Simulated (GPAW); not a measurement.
# TiH2 (I4/mmm) in GPAW: single point with PBE

Aim: the single point of TiH2 with PBE.

Program: GPAW 26.7.0. These are calculated values, not measurements. Logs are shortened: lines on timing, memory, paths and dates and some standing lists are left out, and cuts for length are marked. The log counts tension as positive stress, the text compression.

**1. Starting point**

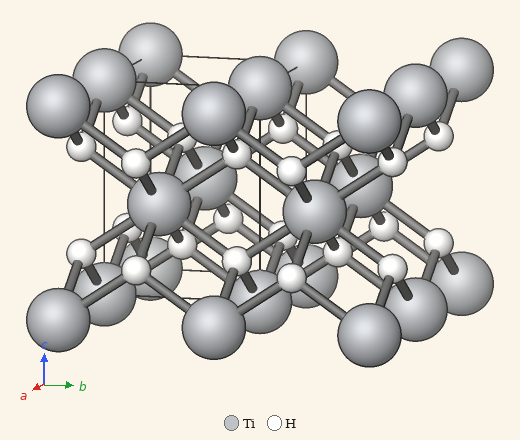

The structure, seen slightly off an axis (titanium light grey, hydrogen white).

**2. Single point, PBE**

The input, run.py:

```python
from ase.dft.bandgap import bandgap
from ase.io import read, write
from ase.units import Bohr, GPa
from gpaw import GPAW, PW
from gpaw.elf import elf_from_dft_calculation

atoms = read('TiH2.xyz')

calc = GPAW(mode=PW(600),
            xc='PBE',
            kpts={'size': (12, 12, 12), 'gamma': True},
            occupations={'name': 'methfessel-paxton', 'order': 0, 'width': 0.02},
            nbands=18,
            convergence={'density': 1e-05, 'energy': 1e-05},
            maxiter=150,
            txt='gpaw.txt')
atoms.calc = calc
energy = atoms.get_potential_energy()
forces = atoms.get_forces()
stress = atoms.get_stress()
calc.write('gs.gpw')
write('result.traj', atoms)
print(f'Energy: {energy:.6f} eV')
print('Forces (eV/A):')
print(forces.round(4))
print('Stress (GPa):', (stress / GPa).round(3))
print('Fermi level:', round(calc.get_fermi_level(), 4), 'eV')
print(f'Gap: {bandgap(calc)[0]:.4f} eV, direct: {bandgap(calc, direct=True)[0]:.4f} eV')

# fields on the real-space grid
write('density.cube', atoms, data=calc.get_pseudo_density() * Bohr**3)
write('potential.cube', atoms, data=calc.get_electrostatic_potential())
write('elf.cube', atoms, data=elf_from_dft_calculation(calc).data)
```

The input, TiH2.xyz:

```xyz
3
Lattice="-1.5965000000 1.5965000000 2.1335000000 1.5965000000 -1.5965000000 2.1335000000 1.5965000000 1.5965000000 -2.1335000000" Properties=species:S:1:pos:R:3 pbc="T T T"
Ti     0.0000000000      0.0000000000      0.0000000000
H      1.5965000000      0.0000000000      1.0667500000
H      0.0000000000      1.5965000000      1.0667500000
```

Potentials or basis: GPAW PAW data sets (gpaw-data 1.2.1), pw.

On the command line:

```sh
$ OMP_NUM_THREADS=1 python run.py
```

gpaw.txt:

```text
__  _  _
 | _ |_)|_||  |
 |__||  | ||/\| - 26.7.0

Input parameters:
  mode=PW(ecut=600.0),
  convergence={'density': 1e-05, 'energy': 1e-05},
  kpts=MonkhorstPack(size=(12, 12, 12), gamma=True),
  maxiter=150,
  nbands=18,
  occupations=Occupations(name='methfessel-paxton', order=0, width=0.02),
  xc=XC(name='PBE')

Diagonalizing LCAO Hamiltonian
Converting LCAO to pw mode

        H
           H

       Ti

Atoms  # Å, Bohr magnetons
|   | symbol |        x |        y |        z |    initial magnetic moments |
|---|--------|----------|----------|----------|-----------------------------|
| 0 |     Ti | 0.000000 | 0.000000 | 0.000000 | ( 0.0000,  0.0000,  0.0000) |
| 1 |      H | 1.596500 | 0.000000 | 1.066750 | ( 0.0000,  0.0000,  0.0000) |
| 2 |      H | 0.000000 | 1.596500 | 1.066750 | ( 0.0000,  0.0000,  0.0000) |

Unit cell  # Å
| periodic |         x |         y |         z |  lengths |     angles |
|----------|-----------|-----------|-----------|----------|------------|
|      yes | -1.596500 |  1.596500 |  2.133500 | 3.106356 | 118.145904 |
|      yes |  1.596500 | -1.596500 |  2.133500 | 3.106356 | 118.145904 |
|      yes |  1.596500 |  1.596500 | -2.133500 | 3.106356 |  93.242555 |

Number of symmetries: 16
Symmetry operations  # r_c * U_cc + t_c -> r_c
|    | kind |            matrix            |
|----|------|------------------------------|
|  0 |  σ   |  1, 1, 1,  0, 0,-1,  0,-1, 0 |
|  1 |  C4  |  1, 1, 1,  0, 0,-1, -1, 0, 0 |
|  2 |  E   |  1, 0, 0,  0, 1, 0,  0, 0, 1 |
|  3 |  σ   |  1, 0, 0,  0, 1, 0, -1,-1,-1 |
|  4 |  σ   |  0, 1, 0,  1, 0, 0,  0, 0, 1 |
|  5 |  C2  |  0, 1, 0,  1, 0, 0, -1,-1,-1 |
|  6 |  C2  |  0, 0, 1, -1,-1,-1,  1, 0, 0 |
|  7 |  S4  |  0, 0, 1, -1,-1,-1,  0, 1, 0 |
|  8 |  C4  |  0, 0,-1,  1, 1, 1,  0,-1, 0 |
|  9 |  σ   |  0, 0,-1,  1, 1, 1, -1, 0, 0 |
| 10 |  σ   |  0,-1, 0, -1, 0, 0,  1, 1, 1 |
| 11 |  C2  |  0,-1, 0, -1, 0, 0,  0, 0,-1 |
| 12 |  C2  | -1, 0, 0,  0,-1, 0,  1, 1, 1 |
| 13 |  i   | -1, 0, 0,  0,-1, 0,  0, 0,-1 |
| 14 |  S4  | -1,-1,-1,  0, 0, 1,  1, 0, 0 |
| 15 |  C2  | -1,-1,-1,  0, 0, 1,  0, 1, 0 |

BZ-sampling:
  Number of BZ points: 1728
  Number of IBZ points: 163

  Monkhorst-Pack size: [12, 12, 12]
  Monkhorst-Pack shift: [0.041666666666666664, 0.041666666666666664, 0.041666666666666664]

K-points  # in reciprocal-cell coordinates
|     |                                coordinates |     weight |
|-----|--------------------------------------------|------------|
|   0 | ( -0.00000000,  -0.00000000,  -0.00000000) | 0.00057870 |
|   1 | (  0.08333333,  -0.08333333,  -0.00000000) | 0.00231481 |
|   2 | (  0.08333333,  -0.08333333,   0.08333333) | 0.00231481 |
|   3 | (  0.08333333,  -0.00000000,  -0.00000000) | 0.00462963 |
|   4 | (  0.08333333,   0.08333333,  -0.08333333) | 0.00115741 |
|   5 | (  0.16666667,  -0.16666667,  -0.00000000) | 0.00231481 |
|   6 | (  0.16666667,  -0.16666667,   0.08333333) | 0.00462963 |
|   7 | (  0.16666667,  -0.16666667,   0.16666667) | 0.00231481 |
|   8 | (  0.16666667,  -0.08333333,  -0.00000000) | 0.00925926 |
|   9 | (  0.16666667,  -0.08333333,   0.08333333) | 0.00462963 |
| ... |                                            |            |
| 162 | (  0.50000000,   0.50000000,   0.50000000) | 0.00057870 |

Plane wave coefficients: 744
Cutoff: 600.0 eV

Spin-components: 1 (collinear spins)
Bands:           18
Projectors:      12
Spin-degeneracy: 2
Datatype:        complex128

Parallelization:
  kpt:    1
  domain: 1
  band:   1

Density:
  Valence electrons: 14.0
  Components: 1
  Grid points: [18 18 18]
  Charge: 0.0  # |e|

Potential:
  Grid points: [18 18 18]

species:
  Ti:
    name:    Titanium
    Z:       22.0
    valence: 12
    core:    10
    charge:  0.0  # [|e|]
    compensation charges:
      type: gauss
      rc: 0.38  # [Å]
      lmax: 2
    cutoffs:
      filter: 2.23  # [Å]
      core: 1.02  # [Å]
    projectors
    | kind |    occ | energy [eV] | rcut [Å] |
    |------|--------|-------------|----------|
    |   3s |  2.000 |     -62.623 |    1.270 |
    |   4s |  2.000 |      -4.466 |    1.270 |
    |   3p |  6.000 |     -38.862 |    1.058 |
    |   4p |  0.000 |      -1.466 |    1.058 |
    |   3d |  2.000 |      -4.258 |    1.058 |
    |    d |        |      22.953 |    1.058 |

    Using partial waves for Ti as LCAO basis

  H:
    name:    Hydrogen
    Z:       1.0
    valence: 1
    core:    0
    charge:  0.0  # [|e|]
    compensation charges:
      type: gauss
      rc: 0.15  # [Å]
      lmax: 2
    cutoffs:
      filter: 0.85  # [Å]
      core: 0.53  # [Å]
    projectors
    | kind |    occ | energy [eV] | rcut [Å] |
    |------|--------|-------------|----------|
    |   1s |  1.000 |      -6.494 |    0.476 |
    |    s |        |      20.717 |    0.476 |
    |    p |        |       0.000 |    0.476 |

    Using partial waves for H as LCAO basis

Reference energy: -23248.994606  # eV

eigensolver:
  PPCG
  Converge bands: occupied
  niter=2

density mixing:
  MSR1-Mixer
  Pratt-step length: 0.05
  Maximum mixing coefficient: 0.75
  Old densities: 10
  SVD Regularization: 0.005
  Good broyden scale: 1.0
  Trust region scale: 1.0
  Backstep threshold: 4.0
  History deletion threshold: 6.0
  Fourier metric: weight=20.0, sigma=0.015

occupation numbers:
  Methfessel-Paxton:
    width: 0.0200  # eV
    order: 0

poisson solver:
  ecut: 4800.0  # eV

xc functional:
  name: PBE with 2 nearest neighbor stencil

convergence criteria:
- Maximum integral of absolute [dens]ity change: 1e-05 electrons / valence electron
- Maximum [total energy] change in last 3 cyles: 1e-05 eV / valence electron
- Maximum integral of absolute [eigenst]ate change: 4e-08 eV^2 / valence electron
maximum number of iterations: 150

SCF iterations
|iter     | |      energy | eigst |  dens |
|---------|-|-------------|-------|-------|
|iter:   1| |  -15.728097 | +0.12 |       |
|iter:   2| |  -15.550509 | -2.92 | -1.04 |
|iter:   3| |  -14.913955 | -1.67 | -1.08 |
|iter:   4| |  -14.904655 | -2.87 | -1.71 |
|iter:   5| |  -14.904174 | -3.88 | -2.19 |
|iter:   6| |  -14.904301 | -5.37 | -3.02 |
|iter:   7| |  -14.904323 | -6.12 | -3.50 |
|iter:   8| |  -14.904323c| -8.10c| -4.63 |
|iter:   9| |  -14.904323c| -8.24c| -5.06c|

Converged in 9 steps
Energy contributions relative to reference atoms: (reference = -23248.994606)

Energy contributions:
  Kinetic:          12.983786
  Coulomb:         -13.869984
  Zero:              0.000507
  External:          0.000000
  Xc:              -14.018559
  Entropy:          -0.000146
  Spinorbit:         0.000000
  ----------------------------
  Free energy:     -14.904396
  Extrapolated:    -14.904323

dipole moment: (-5.072703, -5.072703, -6.778962)  # |e|*Ang

Fermi level: 7.950
Eigenvalues  # (at kpt = [-0.000, -0.000, -0.000])
| band index |      eig [eV] | occ [0-2] |
|------------|---------------|-----------|
|          0 |       -49.288 |     2.000 |
|          1 |       -25.385 |     2.000 |
|          2 |       -25.385 |     2.000 |
|          3 |       -25.360 |     2.000 |
|          4 |        -2.561 |     2.000 |
|          5 |         7.617 |     2.000 |
[... 8 lines left out ...]
|         14 |        24.644 |     0.000 |
|         15 |        26.008 |     0.000 |
|        ... |               |           |
|         17 |        26.704 |     0.000 |

No gap
No difference between direct/indirect transitions

Forces  # eV/Ang
|        x |        y |        z |
|----------|----------|----------|
| -0.00000 | -0.00000 |  0.00000 |  # Ti   0
| -0.00000 |  0.00000 |  0.00000 |  # H    1
|  0.00000 |  0.00000 | -0.00000 |  # H    2

Stress tensor  # eV/Ang^3
|        x |        y |        z |
|----------|----------|----------|
| 0.007605 | 0.000000 | 0.000000 |
| 0.000000 | 0.007605 | 0.000000 |
| 0.000000 | 0.000000 | 0.010968 |

# Writing to gs.gpw (mode='')
```

It took 37 s on 1 thread of Arm Neoverse V2, shared host; peak memory 0.19 GiB.

What came out:

* Free energy: -14.9044 eV
* Pressure: -1.4 GPa
* Band gap on the k mesh: none (metal or under the smearing width)

Stress tensor (GPa, compression positive):
```
-1.22  0.00  0.00
 0.00 -1.22  0.00
 0.00  0.00 -1.76
```

Levels at points of the mesh, in eV from the Fermi level:
```
           k point  band 5  band 6  band 7  band 8  band 9  band 10
(0.00, 0.00, 0.00)  -10.51   -0.33   -0.33   -0.05    0.50     1.27
(0.50, 0.00, 0.50)   -7.27   -5.18   -0.36    0.08    2.19     2.37
(0.50, 0.50, 0.00)   -5.74   -5.49   -3.00    2.24    2.36     2.55
(0.50, 0.50, 0.50)   -6.24   -4.72   -2.92    2.35    2.42     2.42
```

The maps below are laid out on the conventional cell.

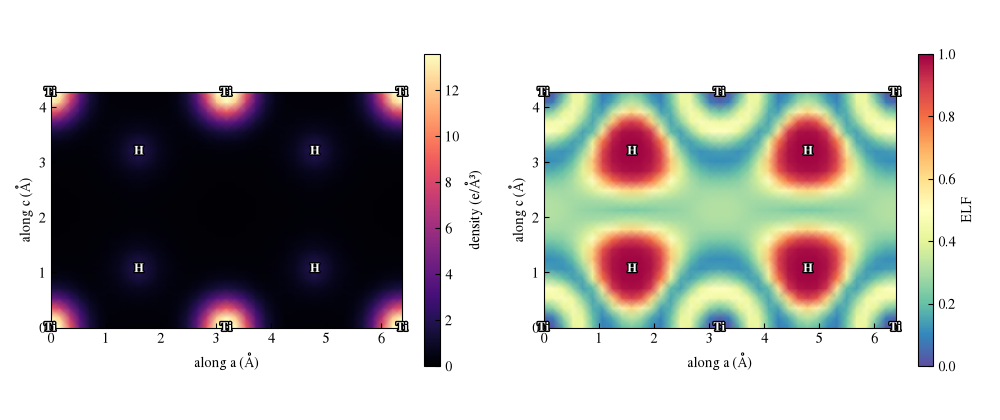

Density (left) and ELF (right) in the ac plane at y = 0.000 (fractional), which holds Ti and H. Only atoms in the plane are labelled; the density scale stops at 13.57 e/Å³. Both are smooth PAW fields of the valence electrons: close to the nuclei they are not physical.

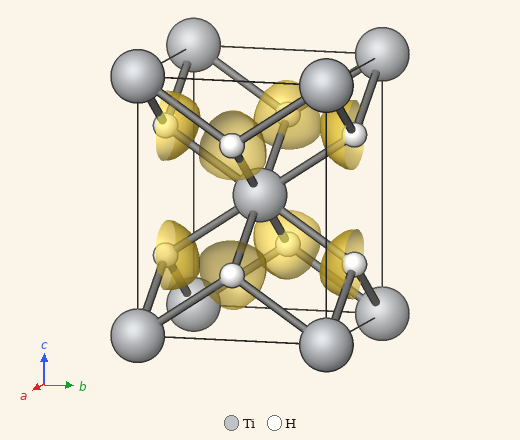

Surface of ELF = 0.85, just under the lower of the main maxima, in one cell; it is cut at the cell's faces.

ELF peaks at 1.00 at H.
